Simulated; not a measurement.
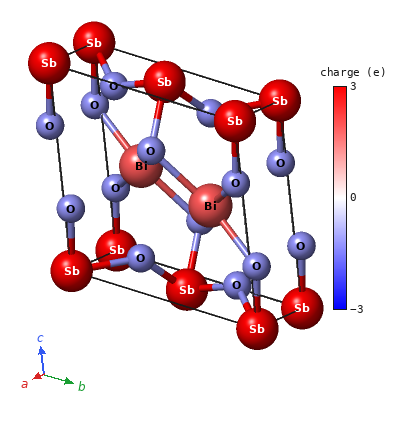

Crystal structure, ball-and-stick style, seen slightly off an axis. The lines enclose the simulation cell; boundary atoms appear with their images. The atoms of this BiSbO$_{4}$ cell are coloured by their Bader charge.

Method used: unnamed code, DFT, PAW plane waves, PBE. It ran with a basis cut at 420 eV, a 5×5×5 k-point grid, Fermi-Dirac smearing of 0.1 eV, no spin polarisation.

Q: Which element is the most positive, and which the most negative?

A: Most positive: Sb; most negative: O. Charges: about Bi +1.9 e; Sb +3.0 e; O -1.2 e.

Where the cell comes from: a measured structure from the Crystallography Open Database, scaled to 100.4 % of the listed volume. No relaxation was applied. A calculation with the program used it as input.

At this level of theory the cell isn't at rest (compressed, at 10 GPa and force components up to 0.9 eV/Å), so its distances can differ from those at equilibrium, the more so the softer the solid.

Cost: the run behind this (12 atoms in its input) took 3.2 min on one thread (processor not recorded). The program was a development build.
